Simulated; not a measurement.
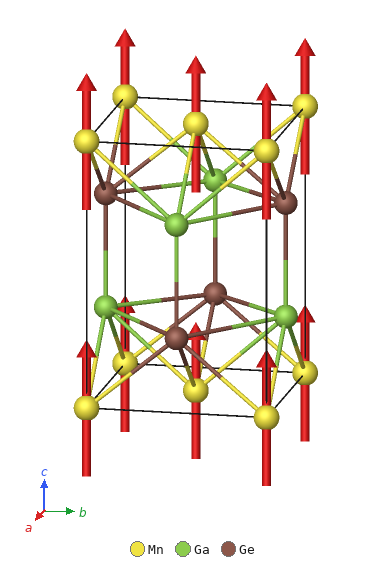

We look at a ball-and-stick model of the crystal slightly off an axis. The simulation cell is outlined; an atom on or near a face, edge or corner is repeated at each equivalent position. Arrows are the site magnetic moments above 0.25 μB; longer means larger, and red and blue are up and down (without spin-orbit coupling the axis itself is arbitrary).

This is the state reached for MnGaGe. Electronic-structure method: DFT PBE, scalar-relativistic, plane waves, PAW. Parameters: an energy cutoff of 420 eV, a 10×10×6 k-point mesh, Gaussian smearing of 0.1 eV, collinear spins.

How are the moments ordered?

Ferromagnetic (within this cell). Site moments: 2 Mn +2.1 μB. The net spin moment of the whole cell is 4.1 μB.

Starting structure: a structure listed in the Materials Project. The final geometry of a relaxation with the program, DFT PBE, scalar-relativistic, plane waves, PAW is shown.

The PBE cell relaxation behind this (6 atoms in its input) took 6.5 min of wall time on one thread of Arm Neoverse V1, with a peak memory of 0.85 GiB. The host was shared, and the program was a development build.
